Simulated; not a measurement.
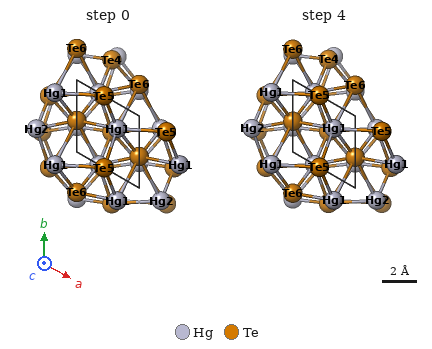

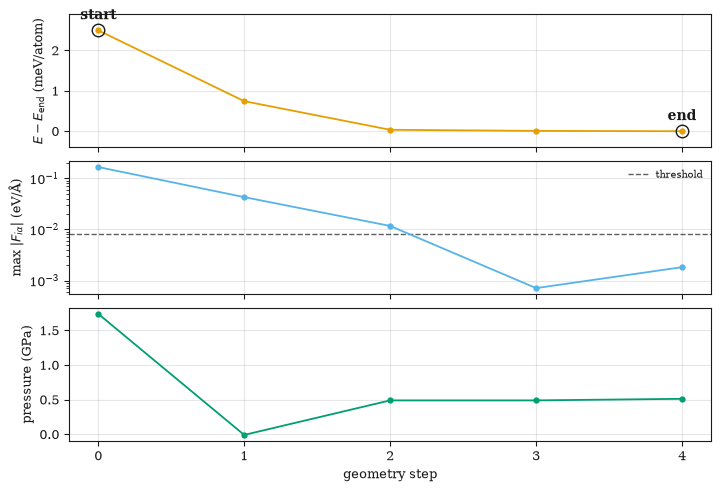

First and last geometry of a relaxation of solid HgTe (set up in P3_221), with the history of the run. Style: ball-and-stick. Shown: the cell of the calculation, along the c axis.

Case: biaxial strain in the a-b plane of -2.0 %; c and atoms relaxed.

Computed with an electronic-structure code, DFT PBEsol+D3(BJ), scalar-relativistic, plane waves, PAW. (plane-wave cutoff 420 eV; k-point mesh 12 × 12 × 4; occupations gaussian; smearing width 0.01 eV; no spin polarisation; cell relaxed at fixed a, b, gamma; force threshold 0.008 eV/Å; at most 40 steps)

**What do the curves and the structures tell?**

The run was cut off at its time limit before it had confirmed the relaxation, so the last structure need not be the relaxed one. The largest moves relative to the cell, 0.047 Å, are those of Te atoms. By element the largest moves are Te 0.047 Å, Hg 0.031 Å. The drawn cell changes as follows: a = b unchanged at 4.301 Å, c 10.152 → 10.207 Å (+0.5 %); the volume changes by +0.5 %. Some distances before and after: Hg–Te 3.399 → 3.345 Å, Hg–Te 2.708 → 2.740 Å, Hg–Te 2.989 → 3.007 Å. Among the angles between lasting bonds that change: Hg–Te–Hg 161.1° → 163.6°, Te–Hg–Te 167.1° → 169.6°, Hg–Te–Hg 104.4° → 102.1°. The space group stays P3_221 (No. 154). The energy falls by 2.5 meV per atom in 4 geometry steps. The largest force component goes from 0.17 to 0.0018 eV/Å. The pressure goes from 1.74 to 0.51 GPa. The run took 11 min on 1 thread of Intel(R) Xeon(R) Processor @ 2.50GHz (Skylake/Cascade Lake), with other jobs on the host, peak memory 0.77 GiB.
